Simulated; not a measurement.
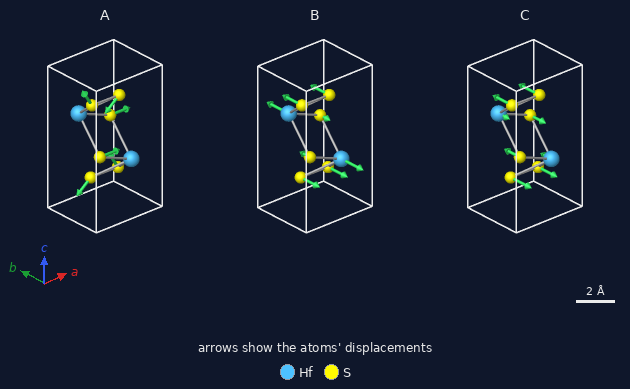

Modes of a crystal of HfS3, space group P2₁/m (No. 11), at the zone centre. The green arrows give the relative displacements of the atoms. The picture is a ball-and-stick view of the cell of the calculation, seen from a free direction.

These are results of an electronic-structure code, DFT PBE+D3(BJ), scalar-relativistic, plane waves, PAW, not measurements.

Frequencies are those without the non-analytic (LO–TO) term.

Give the symmetry species and the selection rules of each.

Answer. A is B_u, infrared-active by symmetry (239 cm⁻¹). B is B_g, Raman-active by symmetry (79 cm⁻¹). C is B_g, Raman-active by symmetry (215 cm⁻¹). The crystal has a centre of inversion, so no mode is both.

The PBE+D3(BJ) phonon run behind this took 8.4 min of wall time on 2 threads of Intel Xeon Platinum 8375C (Ice Lake), with a peak memory of 1 GiB. The host was shared, and the program was a development build.
